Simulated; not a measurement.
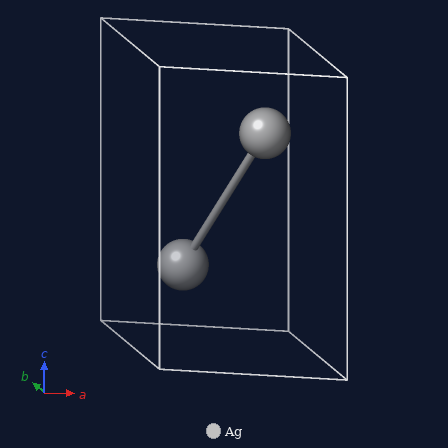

System: Ag, space group P6_3/mmc (No. 194). The picture shows the cell.

The given structure:
```
CELL_PARAMETERS angstrom
2.90370 0.00000 0.00000
-1.45185 2.51467 0.00000
0.00000 0.00000 4.74785
ATOMIC_POSITIONS crystal
Ag 0.33333 0.66667 0.25000
Ag 0.66667 0.33333 0.75000
```

Calculation: deformation of a crystal at fixed volume, lengths along the axis scaled against those across it, fractional coordinates fixed, by plane-wave density functional theory with PAW datasets, free energies less that of the undisturbed cell, pressure positive in compression; scalar-relativistic. Level: r2SCAN, no spin polarisation.

```tsv
setting	value
wave cutoff	500 eV
k mesh	24×24×14
occupations	Gaussian
smearing width	0.15 eV
k shift	(0, 0, 0) (mesh steps)
start	relaxed
path	axial
axis direction	(0, 0, 1) (Cartesian unit vector)
```

What does the calculation give for the energy change and pressure against relative axial ratio? The relative axial ratio takes the values 0.80, 0.85, 0.92, 0.96, 1.00, 1.05, 1.10, 1.20, 1.30.

The energy change is 140 meV/atom at relative axial ratio 0.80 and 266 meV/atom at 1.30; the lowest computed point is at relative axial ratio 1.00 (0 meV/atom), in a single well. The pressure goes from 5.1 GPa at relative axial ratio 0.80 to 10.5 GPa at 1.30, not monotonically, with a low of −0.1 GPa at 1.00, and changes sign near 0.98 and 1.02.

```tsv
axial ratio relative to the start	energy change (meV/atom)	pressure (GPa)
0.80	140	5.1
0.85	80	2.9
0.92	25	0.8
0.96	7	0.1
1.00	0	-0.1
1.05	7	0.2
1.10	30	1.1
1.20	120	4.6
1.30	266	10.5
```

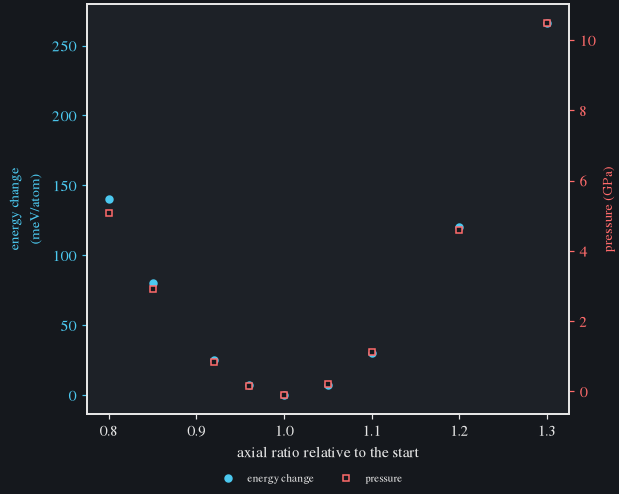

Keep in mind: the atomic fractions, and in a volume scan the shape, are frozen while scaling, which makes layered, chain and framework solids too stiff.

Run times: 9 of the runs behind this (r2SCAN single point; inputs of 2 atoms) needed 16 to 24 s of wall time each (median 22 s), on one thread of Intel Xeon 6975P-C (Granite Rapids) or Intel Xeon Platinum 8488C (Sapphire Rapids). Launch command: `dft run input.yaml --threads 1 --pin off --max-ram 2560MiB --backend cpu --events-out ev --progress --plain --runs-dir out`. The hosts were shared with other jobs. The program was a development build.
